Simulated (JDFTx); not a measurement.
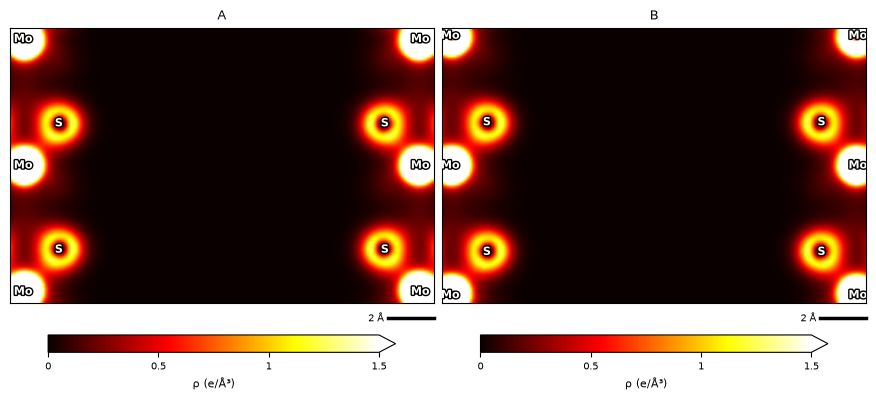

MoS2. The valence electron density of two cells that differ in size, on the (110) plane of each (indices in the axes of the calculation cell), at one length scale and on one colour scale: B has 53.8 Å³ an atom and A 49.7.

Method: Kohn-Sham DFT of a periodic cell, PBEsol, PseudoDojo-SR-PBEsol-0.4.1-standard (JDFTx 1.7.0 (patched build)).

Core electrons are replaced by pseudopotentials, and the valence fields are smoothed inside the atomic spheres.

The larger cell:

```yaml
crystal:
  lattice:
    - [3.24658, 0.00000, 0.00000]
    - [-1.62329, 2.81162, 0.00000]
    - [0.00000, 0.00000, 17.67458]
  atoms:
    - { symbol: Mo, position: [0.00000, 0.00000, 0.00000] }
    - { symbol: S, position: [0.33333, 0.66667, 0.91051] }
    - { symbol: S, position: [0.33333, 0.66667, 0.08949] }
```

The smaller cell: a = 3.163 Å, b = 3.163 Å, c = 17.218 Å, α = 90.00°, β = 90.00°, γ = 120.00°.

### What changes from the larger cell to the smaller?

From the larger cell to the smaller, the shortest Mo–S contact goes from 2.45 to 2.39 Å, and the density at its midpoint from 0.56 to 0.63 e/Å³; the pressure goes from −3.7 to −0.1 GPa; the Kohn–Sham gap goes from 1.6 eV to 1.8 eV.

Timing: of two timed runs behind this (PBEsol equation of state; inputs of 3 atoms), the shorter took 6.5 min of wall time and the longer 6.9 min, on one thread of AMD EPYC 7R43 (Zen 3). Launch command: `jdftx -c 1 -i MoS2.in -o MoS2.out`. The hosts were shared, so the times are rough.
